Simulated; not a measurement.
# Ti26Ge (cell with a defect): what the fields show

Input file:

```
crystal:
  lattice:
    - [-6.8693044539, 3.9659947756, 0.0]
    - [6.8693044539, 3.9659947756, 0.0]
    - [0.0, 0.0, -8.4965179399]
  atoms:
    - { symbol: Ge, position: [0.0, 0.0, 0.6666666667] }
    - { symbol: Ti, position: [0.0, 0.0, 0.3333333333] }
    - { symbol: Ti, position: [0.0, 0.0, 0.0] }
    - { symbol: Ti, position: [0.6666666667, 0.3333333333, 0.6666666667] }
    - { symbol: Ti, position: [0.6666666667, 0.3333333333, 0.3333333333] }
    - { symbol: Ti, position: [0.6666666667, 0.3333333333, 0.0] }
    - { symbol: Ti, position: [0.3333333333, 0.6666666667, 0.6666666667] }
    - { symbol: Ti, position: [0.3333333333, 0.6666666667, 0.3333333333] }
    - { symbol: Ti, position: [0.3333333333, 0.6666666667, 0.0] }
    - { symbol: Ti, position: [0.3333333333, 0.3333333333, 0.5] }
    - { symbol: Ti, position: [0.3333333333, 0.3333333333, 0.1666666667] }
    - { symbol: Ti, position: [0.3333333333, 0.3333333333, 0.8333333333] }
    - { symbol: Ti, position: [0.0, 0.6666666667, 0.5] }
    - { symbol: Ti, position: [0.0, 0.6666666667, 0.1666666667] }
    - { symbol: Ti, position: [0.0, 0.6666666667, 0.8333333333] }
    - { symbol: Ti, position: [0.6666666667, 0.0, 0.5] }
    - { symbol: Ti, position: [0.6666666667, 0.0, 0.1666666667] }
    - { symbol: Ti, position: [0.6666666667, 0.0, 0.8333333333] }
    - { symbol: Ti, position: [1.0, 0.3333333333, 0.5] }
    - { symbol: Ti, position: [1.0, 0.3333333333, 0.1666666667] }
    - { symbol: Ti, position: [1.0, 0.3333333333, 0.8333333333] }
    - { symbol: Ti, position: [0.6666666667, 0.6666666667, 0.5] }
    - { symbol: Ti, position: [0.6666666667, 0.6666666667, 0.1666666667] }
    - { symbol: Ti, position: [0.6666666667, 0.6666666667, 0.8333333333] }
    - { symbol: Ti, position: [0.3333333333, 0.0, 0.5] }
    - { symbol: Ti, position: [0.3333333333, 0.0, 0.1666666667] }
    - { symbol: Ti, position: [0.3333333333, 0.0, 0.8333333333] }
basis:
  ecutwfc: 420
  xc_grid: 2
kpoints:
  mp_grid: { grid: [4, 4, 3], shift: [0.0, 0.0, 0.0] }
hamiltonian:
  xc: pbe
scf:
  occupations: { method: gaussian, width: 0.1 }
output:
  forces: true
  stress: false
  eigenvalues: true
  write_density: true
  write_potential: true
  elf: true
  volumetric_format: npy
relax:
  adjacent_minimum: "off"
  f_tol: 0.025
  max_steps: 45
```

Launched as:

```sh
dft run input.yaml --threads 4 --pin off --max-ram 10240MiB --backend cpu --events-out ev --progress --plain --runs-dir out
```

Computed without spin polarisation.

Theory: DFT PBE, scalar-relativistic, plane waves, PAW.

The density is the valence pseudo-density of a PAW calculation; it isn't the true density close to the nuclei.

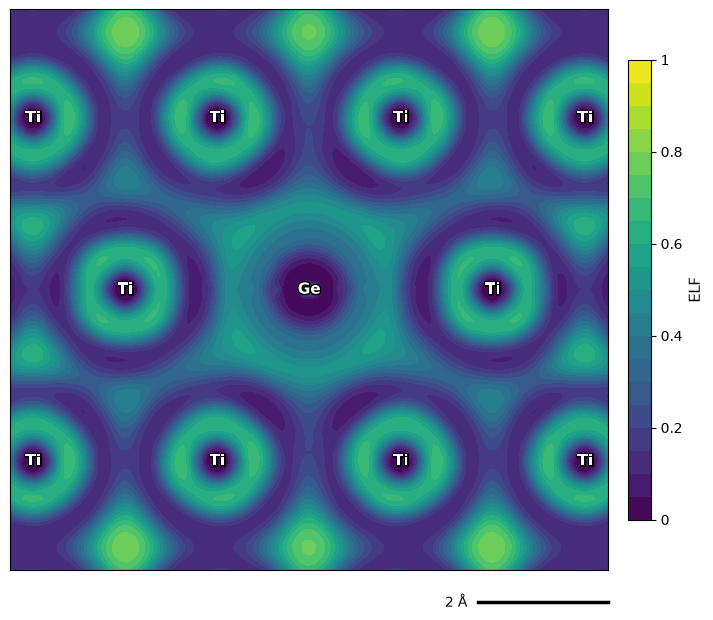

Figure 1. ELF on the (11̄0) plane of the calculation cell.

Question: What does the map show?

Answer: Atoms in the plane: Ge and Ti. Ti–Ge (2.83 Å): the ELF is about 0.30 at the midpoint: no localised pair shows between them. Ti–Ti (2.84 Å): the ELF is about 0.20 at the midpoint (no shared electron pair shows on this line). Ti–Ge (3.00 Å): the ELF is about 0.35 at the midpoint. The ELF has a maximum of about 0.80 in the space between the atoms, 1.9 Å from four Ti atoms, on no atom or two-centre bond. The features right at Ti lie inside the PAW spheres, where the map follows smoothed inner orbitals and isn't to be read closely.

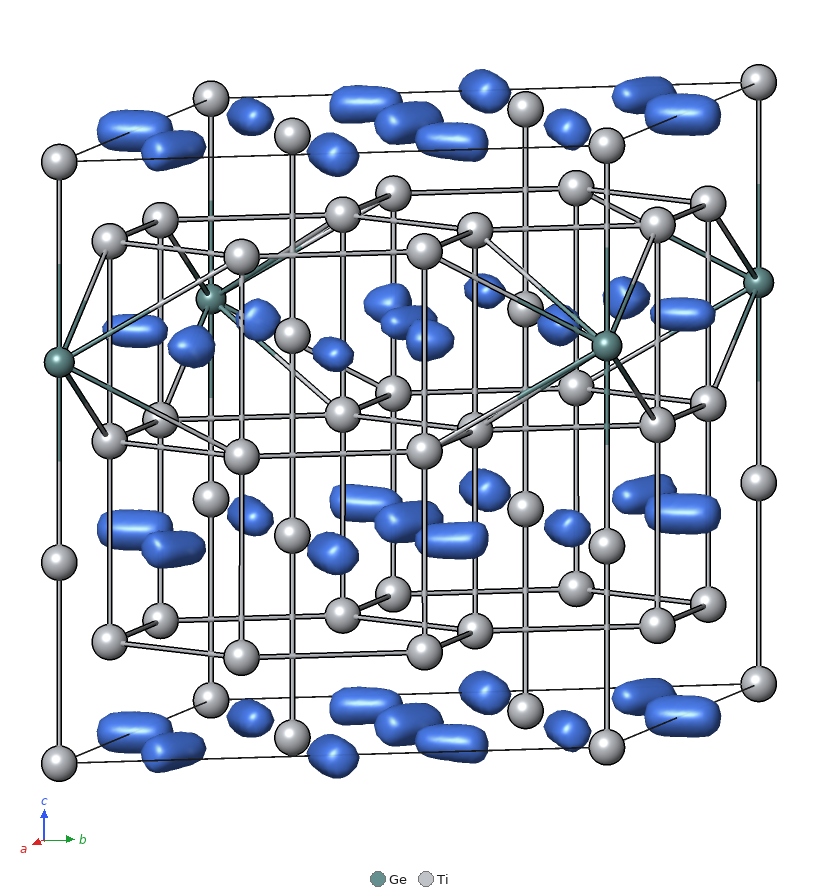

Figure 2. Isosurface of the electron localisation function at 0.7 (blue), seen slightly off an axis. Only the valence region is drawn (cores and ρ < 0.01 e/Å³ removed). Sticks mark near contacts.

Question: Identify the bonds, lone pairs and shells in this picture.

Answer: The surface consists of 27 pockets between the atoms, centred on no nucleus (multi-centre or interstitial), counted in one cell of 27 atoms. Regions shared between cells count once.


Ti–Ti (2.64 Å): the ELF is about 0.10 at the midpoint (no shared electron pair shows on this line).

Question: Metal or insulator at this level of theory?

Answer: It has no gap at the Fermi level in this calculation.

Timing: the PBE relaxation behind this (27 atoms in its input) took 40 s (wall time) on 4 threads of AMD EPYC 7R43 (Zen 3), with a peak memory of 2.4 GiB. The host was shared, so the time is rough. The program was a development build.
